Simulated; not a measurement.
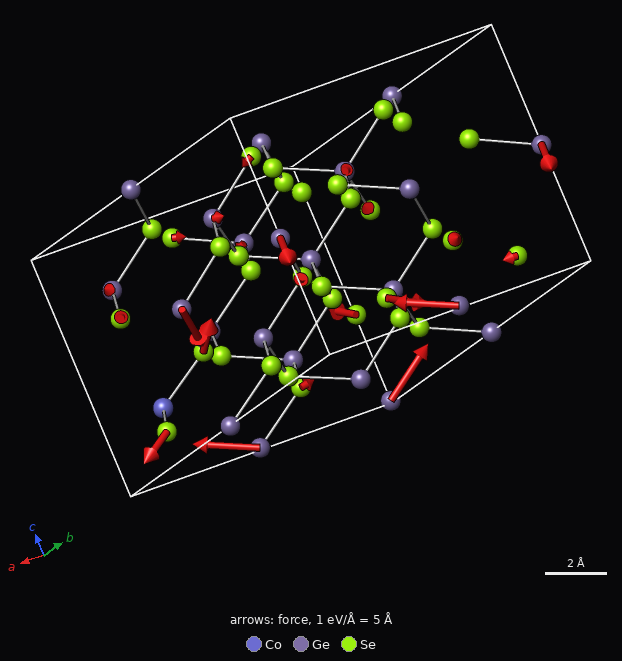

Starting geometry of a defect cell of composition CoGe15Se32 (cell charge −1) with the computed forces as red arrows. Style: ball-and-stick. Shown: the cell of the calculation, from a free direction.

Case: Co on a Ge site (a), charge -1, atoms relaxed at the host's cell.

The calculation used DFT PBE, scalar-relativistic, plane waves, PAW. Set-up: plane-wave cutoff 420 eV; k-point mesh 2 × 2 × 2; occupations gaussian; smearing width 0.01 eV; collinear spin; atoms relaxed in a fixed cell; force threshold 0.025 eV/Å; at most 45 steps.

### What follows when this structure is relaxed?

It isn't relaxed: the largest force vector, on Ge atoms, is 0.46 eV/Å. The final displacements follow the starting forces only in part (cosine between the two patterns 0.49). Over 3 geometry steps the energy falls by 59.1 meV per cell of the calculation. Largest force component: 0.29 eV/Å at the start, 0.018 eV/Å at the end. The largest moves, 0.060 Å, are those of Se atoms. By element the largest moves are Se 0.060 Å, Ge 0.049 Å. Co stays in place. The lattice vectors keep their values. Near-neighbour distances that change, for instance: Ge–Se 2.413 → 2.376 Å, Co–Se 2.280 → 2.301 Å, Ge–Se 2.404 → 2.417 Å, Ge–Se 2.400 → 2.393 Å. Among the angles between lasting bonds that change: Se–Co–Se 125.6° → 128.4°.

Limits of the set-up: the cell is charged, on a uniform background, and energies carry no finite-size correction.

Cost: the PBE relaxation behind this (48 atoms in its input) took 4.8 min of wall time on 4 threads of AMD EPYC 9R45 (Zen 5), with a peak memory of 7.3 GiB. Command: `dft run input.yaml --threads 4 --pin off --max-ram 10240MiB --backend cpu --events-out ev --progress --plain --runs-dir out`. The machine was shared with other jobs. The program was a development build.
